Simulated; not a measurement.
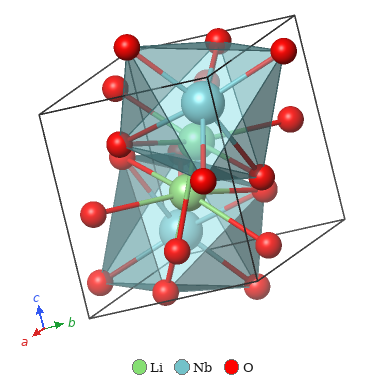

System: substitution (removed Nb, added Ta) in LiNbO₃. The picture shows the cell.

Structure:
```
CELL_PARAMETERS angstrom
2.62270 1.51420 4.81700
-2.62270 1.51420 4.81700
0.00000 -3.02840 4.81700
ATOMIC_POSITIONS crystal
Li 0.64290 0.64290 0.64290
Li 0.35710 0.35710 0.35710
Nb 0.85580 0.85580 0.85580
Nb 0.14420 0.14420 0.14420
O 0.04410 0.43740 0.78670
O 0.78670 0.04410 0.43740
O 0.43740 0.78670 0.04410
O 0.95590 0.56260 0.21330
O 0.21330 0.95590 0.56260
O 0.56260 0.21330 0.95590
```

How it was computed, with an electronic-structure code: charge states of a point defect in a periodic supercell, each relaxed, energies over the elements' standard states with the Fermi level at the host's valence band top, point-charge and potential alignment terms added, no band filling term, levels over that top; plane waves with PAW datasets; energies extrapolated to zero smearing. Level: PBE, allowed.

| setting | value |
| --- | --- |
| host atoms in supercell | 40 |
| wave cutoff | 420 eV |
| k mesh | 2×2×2 |
| occupations | Gaussian |
| smearing width | 0.01 eV |
| k shift | (0.5, 0.5, 0.5) (mesh steps) |
| start displacement | 0 Å |
| defect kind | substitution |
| removed element | Nb |
| added element | Ta |
| defect place | (0.8558, 0.8558, 0.8558) (fraction of the host cell vector) |
| host gap | 3.955 eV |
| static dielectric xx yy zz | (31.68, 31.68, 12.96) |

What does the calculation give for the formation energy of each charge state against the Fermi level?

Of the charges run, 0 is the lowest at every Fermi level in the gap, so no transition level between them lies inside it. Of the charges run, the lowest is 0 at the valence band top, 0 at mid-gap and 0 at the conduction band bottom, 3.96 eV higher. With the Fermi level at mid-gap the formation energy is −0.6 eV against the elements' standard states.

```tsv
charge	formation energy with the Fermi level at the valence band top (eV)
+1	-0.53
0	-0.57
-1	3.43
```

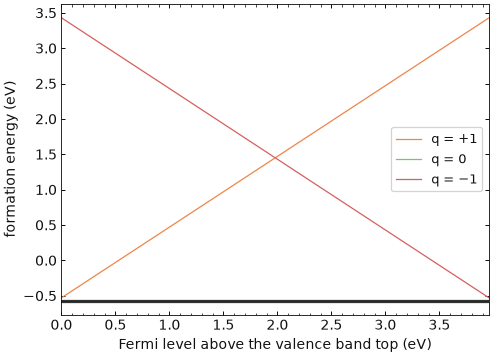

The thick line follows the lowest charge state; the axis spans the host's computed gap.

Note: charged cell in a neutralising background; coarse k mesh; fractional moment from partly filled bands; narrow smearing for a metal; small supercell; symmetry that the supercell leaves at the site kept.

Wall-clock times with 40 atoms in the input: PBE single point, 1.5 s on 4 threads of Intel Xeon 6975P-C (Granite Rapids); PBE relaxation (3 runs), 45 s to 2.5 min each on 4 threads of Arm Neoverse V1. Launch command: `dft run input.yaml --threads 4 --pin off --max-ram 10240MiB --backend cpu --events-out ev --progress --plain --runs-dir out`. Each time covers all that its run computed. The machines were shared, so the times are rough. The program was a development build.
